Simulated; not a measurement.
Ag: several calculations on one system

## 1. Relaxation

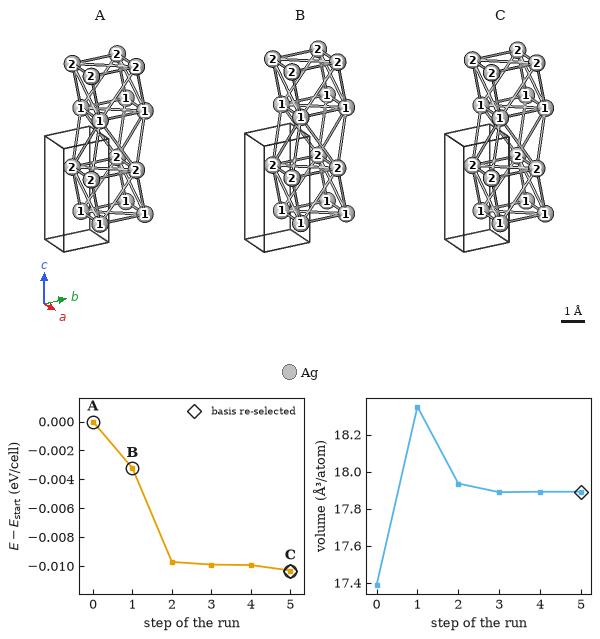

Frames of a relaxation of solid Ag (set up in P6_3/mmc), marked on the history of the run. The picture is a ball-and-stick view of the cell of the calculation, repeated 2 × 2 × 2 with one cell outlined, seen slightly off an axis.

These are results of DFT PBE, scalar-relativistic, plane waves, PAW, not measurements.

The input:
```yaml
crystal:
  lattice:
    - [2.9222991408, 0.0, 0.0]
    - [-1.4611495704, 2.5307852934, 0.0]
    - [0.0, 0.0, 4.70166181]
  atoms:
    - { symbol: Ag, position: [0.33333333, 0.66666667, 0.25] }
    - { symbol: Ag, position: [0.66666667, 0.33333333, 0.75] }
basis:
  ecutwfc: 420
kpoints:
  mp_grid: { grid: [18, 18, 10] }
hamiltonian:
  xc: pbe
scf:
  occupations: { method: gaussian, width: 0.1 }
output:
  forces: true
  stress: true
  eigenvalues: true
relax:
  adjacent_minimum: "off"
  f_tol: 0.005
  max_steps: 80
  cell: { stress_tol: 0.05 }
```

Run as
```bash
dft run input.yaml --threads 1 --pin off --max-ram 2560MiB --backend cpu --events-out ev --progress --plain --runs-dir out
```

Question: Describe the path.

Answer: The atoms keep their places relative to the cell (all moves are under 0.005 Å). The volume changes by +2.9 %, with a = b 2.922 → 2.935 Å (+0.4 %), c 4.702 → 4.798 Å (+2.0 %). Near-neighbour distances that change, for instance: Ag1–Ag2 2.894 → 2.937 Å, Ag1–Ag1 2.922 → 2.935 Å. The space group stays P6_3/mmc (No. 194). After 4 accepted moves (5 points after the start) the energy has fallen by 10.3 meV per cell of the calculation. All forces vanish by symmetry, so only the cell relaxes. The pressure goes from 2.85 to −0.01 GPa. The SCF was repeated once at an unchanged geometry on a basis and grid sized afresh for the cell, which shifted the energy by 0.4 meV per cell of the calculation at most. Energy changes below include the shifts from bases selected anew. From step 0 to 1: volume +5.5 %, energy −3.2 meV per cell of the calculation. From step 1 to 5: volume −2.5 %, energy −7.1 meV per cell of the calculation.

| step | E − E(0), meV/atom | pressure, GPa | volume, Å³/atom | note |
| --- | --- | --- | --- | --- |
| 0 | 0.00 | 2.85 | 17.386 |  |
| 1 | -1.61 | -2.11 | 18.351 |  |
| 2 | -4.86 | -0.22 | 17.936 |  |
| 3 | -4.95 | 0.01 | 17.889 |  |
| 4 | -4.96 | 0.00 | 17.892 |  |
| 5 | -5.15 | -0.01 | 17.892 | same geometry, new basis |

## 2. Relaxation

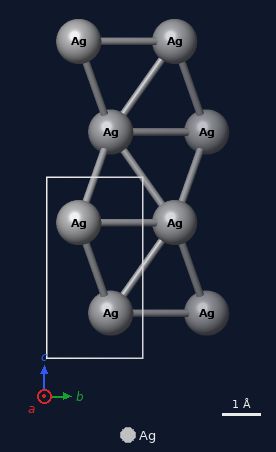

This is the input geometry for a relaxation of solid Ag (set up in Cmcm). The picture is a ball-and-stick view of the cell of the calculation, repeated 1 × 2 × 2 with one cell outlined, seen along the a axis.

Case: uniaxial strain along a of +1.0 %; b, c and atoms relaxed.

Method: DFT PBE, scalar-relativistic, plane waves, PAW.

Input file:
```yaml
crystal:
  lattice:
    - [2.963939268, 0.0, 0.0]
    - [-1.481969634, 2.5350787967, 0.0]
    - [0.0, 0.0, 4.7859132645]
  atoms:
    - { symbol: Ag, position: [0.3333333333, 0.6666666667, 0.25] }
    - { symbol: Ag, position: [0.6666666667, 0.3333333333, 0.75] }
basis:
  ecutwfc: 420
kpoints:
  mp_grid: { grid: [24, 24, 12] }
hamiltonian:
  xc: pbe
scf:
  occupations: { method: gaussian, width: 0.1 }
output:
  forces: true
  stress: true
  eigenvalues: true
relax:
  adjacent_minimum: "off"
  f_tol: 0.008
  max_steps: 40
  cell: { stress_tol: 0.015, fix: [a, angles] }
```

Command:
```bash
dft run input.yaml --threads 1 --pin off --max-ram 2560MiB --backend cpu --events-out ev --progress --plain --runs-dir out
```

Question: What does the optimiser find from here?

Answer: The energy falls by 0.2 meV per atom in 3 accepted moves (4 points after the start). Largest force component: 0.013 eV/Å at the start, under 0.0001 eV/Å at the end. Pressure: −0.52 GPa at the start and −0.32 GPa at the end. The SCF was repeated once at an unchanged geometry on a basis and grid sized afresh for the cell, which shifted the energy by less than 0.05 meV per atom at most. The largest moves relative to the cell, 0.011 Å, are those of Ag1 and Ag2. Ag1 goes along [−2 −3 0]. Cell: a unchanged at 2.964 Å, b 2.936 → 2.923 Å (−0.5 %), c 4.786 → 4.797 Å (+0.2 %). Volume −0.2 %. Near-neighbour distances that change, for instance: Ag1–Ag1 2.936 → 2.923 Å, Ag1–Ag2 2.930 → 2.942 Å. Cost: 5.2 min on 1 thread of Intel(R) Xeon(R) Processor @ 2.70GHz (shared host), peak memory 1.7 GiB.

Step by step:

| step | E − E(0), meV/atom | largest force component, eV/Å | pressure, GPa | volume, Å³/atom | note |
| --- | --- | --- | --- | --- | --- |
| 0 | 0.00 | 0.0128 | -0.52 | 17.980 |  |
| 1 | -0.20 | 0.0045 | -0.29 | 17.933 |  |
| 2 | -0.21 | 0.0008 | -0.37 | 17.949 |  |
| 3 | -0.21 | 0.0001 | -0.32 | 17.939 |  |
| 4 | -0.20 | 0.0001 | -0.32 | 17.939 | same geometry, new basis |

## 3. A change

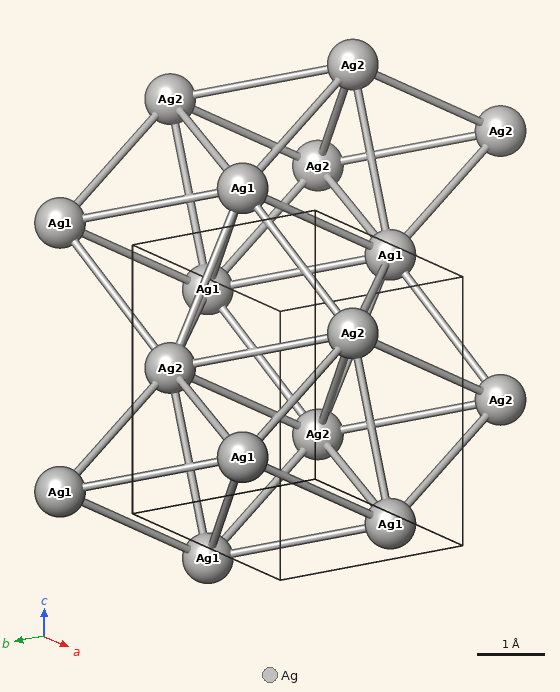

This is solid Ag (set up in P6_3/mmc). A ball-and-stick model of the cell of the calculation, repeated 2 × 2 × 2 with one cell outlined, seen from a free direction.

These are results of an electronic-structure code, DFT PBE, scalar-relativistic, plane waves, PAW, not measurements. (plane-wave cutoff 420 eV; k-point mesh 24 × 24 × 12; occupations gaussian; smearing width 0.1 eV; no spin polarisation)

Change: Uniaxial strain along a, −2.0 %, is applied. The b and c axes and the atoms are relaxed.

The input:
```yaml
crystal:
  lattice:
    - [2.875901468, 0.0, 0.0]
    - [-1.437950734, 2.5541395395, 0.0]
    - [0.0, 0.0, 4.8218975747]
  atoms:
    - { symbol: Ag, position: [0.3347769393, 0.6695724657, 0.25] }
    - { symbol: Ag, position: [0.6652230607, 0.3304275343, 0.75] }
basis:
  ecutwfc: 420
kpoints:
  mp_grid: { grid: [24, 24, 12] }
hamiltonian:
  xc: pbe
scf:
  occupations: { method: gaussian, width: 0.1 }
output:
  forces: true
  stress: true
  eigenvalues: true
relax:
  adjacent_minimum: "off"
  f_tol: 0.008
  max_steps: 40
  cell: { stress_tol: 0.015, fix: [a, angles] }
```

Launched with:
```bash
dft run input.yaml --threads 1 --pin off --max-ram 2560MiB --backend cpu --events-out ev --progress --plain --runs-dir out
```

What is the effect?

Answer. The energy rises by 1.7 meV per atom. Pressure: −0.1 GPa before, 0.6 GPa after. The principal stresses (compression positive) are 1.8 GPa along a and none across it. The drawn cell changes as follows: a 2.935 → 2.876 Å (−2.0 %), b 2.935 → 2.937 Å (+0.1 %), c 4.798 → 4.827 Å (+0.6 %), γ 120.0° → 119.4°; the volume changes by −0.7 %. The largest moves relative to the cell, 0.016 Å, are those of Ag1 and Ag2. Ag1 goes along [1 2 0]. Near-neighbour distances before and after: Ag–Ag 2.936 → 2.876 to 2.946 Å. The space group (tolerance 0.01 Å) goes from P6_3/mmc (No. 194) to Cmcm (No. 63).

The changed structure in the same view:

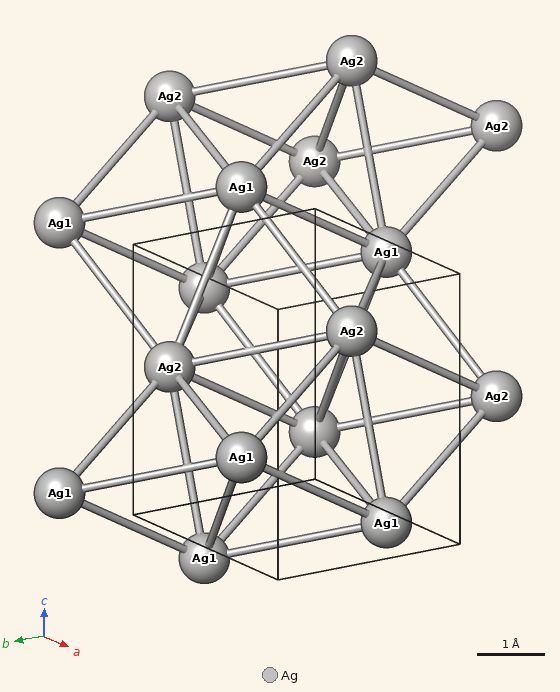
